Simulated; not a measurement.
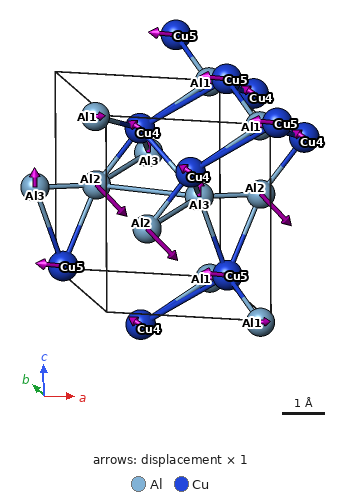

A relaxation of crystalline Al3Cu2 (set up in P1). The starting structure is drawn; purple arrows show the displacements (the part carried along by the change of the cell is left out), at their true length.

A ball-and-stick model of the cell of the calculation, seen slightly off an axis.

Case: all atoms moved at random, sigma 0.4 Å for each component, cell strained at random, sigma 0.01; relaxed back.

Computed with an electronic-structure code, DFT PBEsol, scalar-relativistic, plane waves, PAW.

Input file:
```yaml
crystal:
  lattice:
    - [4.0774712349, -0.0002599847, -0.0030832833]
    - [-2.0389607708, 3.5201061213, 0.0258603554]
    - [-0.003747934, 0.0341341013, 4.9320490967]
  atoms:
    - { symbol: Al, position: [-0.0628719327, 0.0041344527, -0.0085636054] }
    - { symbol: Al, position: [0.1226262285, 0.592079717, 0.5205676722] }
    - { symbol: Al, position: [0.6623494592, 0.3124605097, 0.5492865933] }
    - { symbol: Cu, position: [0.4041004304, 0.6414761689, 0.8112130138] }
    - { symbol: Cu, position: [0.8737958147, 0.4498491517, 0.1274963261] }
basis:
  ecutwfc: 420
kpoints:
  mp_grid: { grid: [12, 12, 8] }
hamiltonian:
  xc: pbesol
scf:
  occupations: { method: gaussian, width: 0.15 }
output:
  forces: true
  stress: true
  eigenvalues: true
relax:
  adjacent_minimum: "off"
  f_tol: 0.01
  max_steps: 80
  cell: { stress_tol: 0.1 }
```

Launched with:
```bash
dft run input.yaml --threads 2 --pin off --max-ram 5120MiB --backend cpu --events-out ev --progress --plain --runs-dir out
```

**Describe the change and its energy.**

The atom that moves furthest relative to the cell is Al2 (1.13 Å along [3 1 −2]). By element the largest moves are Al 1.13 Å, Cu 0.75 Å. The drawn cell changes as follows: a 4.077 → 4.099 Å (+0.5 %), b 4.068 → 4.099 Å (+0.7 %), c 4.932 → 4.983 Å (+1.0 %), α 89.3° → 90.0°; the volume changes by +2.4 %. Some distances before and after: Al2–Cu5 3.911 → 2.556 Å, Al2–Cu5 (another image) 3.801 → 2.556 Å, Al2–Al3 1.641 → 2.791 Å, Al2–Cu4 3.655 → 2.537 Å. New near contacts form, among them: Al1–Cu4 (3.07 → 2.49 Å), Al1–Cu5 (3.38 → 2.49 Å), Al2–Cu4 (3.66 → 2.54 Å), Al2–Cu5 (3.80 → 2.56 Å). Bond angles that change, for instance: Al3–Al2–Cu4 117.5° → 58.0°, Cu4–Al2–Cu5 162.6° → 112.2°, Al2–Al3–Al2 142.2° → 94.5°. The space group (tolerance 0.01 Å) goes from P1 (No. 1) to P-3m1 (No. 164). After 11 accepted moves (13 points after the start) the energy has fallen by 2549 meV per atom. Largest force component: 19 eV/Å at the start, 0.00053 eV/Å at the end. Pressure: 58.39 GPa at the start and −0.01 GPa at the end. The SCF was repeated twice at an unchanged geometry on a basis and grid sized afresh for the cell, which shifted the energy by 0.2 meV per atom at most. The run took 5.3 min on 2 threads of AMD EPYC 9R45 96-Core Processor (Zen 5) (shared host), peak memory 1.2 GiB.
